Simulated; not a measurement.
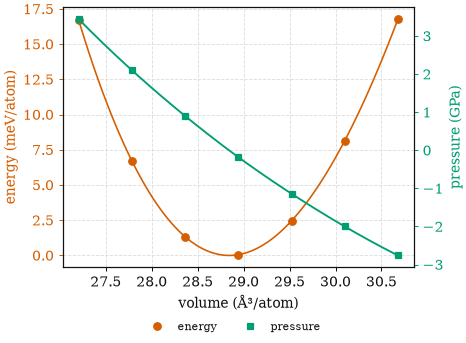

The picture above shows the energy and pressure against volume for CdSe, space group F-43m (No. 216).

Cell as given: a = 4.342 Å, b = 4.342 Å, c = 4.342 Å, α = 60.00°, β = 60.00°, γ = 60.00°; 2 atoms.

Method: plane-wave DFT, no spin polarisation; energies at scaled volumes of the given cell, shape and fractions fixed, counted from the fit's minimum, third-order Birch-Murnaghan fit. Level: r2SCAN.

```json
{"setting": "k mesh", "value": "8×8×8"}
{"setting": "occupations", "value": "Fermi–Dirac"}
{"setting": "smearing width", "value": "0.05 eV"}
{"setting": "potentials", "value": "built-in PAW"}
{"setting": "wave cutoff", "value": "500 eV"}
{"setting": "density cutoff", "value": "2000 eV"}
```

Tabulate the plotted points.

```tsv
volume (Å³/atom)	energy (meV/atom)	pressure (GPa)
27.21	16.68	3.44
27.78	6.70	2.10
28.36	1.33	0.90
28.94	0.05	-0.18
29.52	2.46	-1.14
30.10	8.14	-2.00
30.68	16.76	-2.76
```

The r2SCAN equation of state behind this (2 atoms in its input) took 34 s of wall time on 2 threads of Arm Neoverse V1. The host was shared with other jobs. The program was a development build.
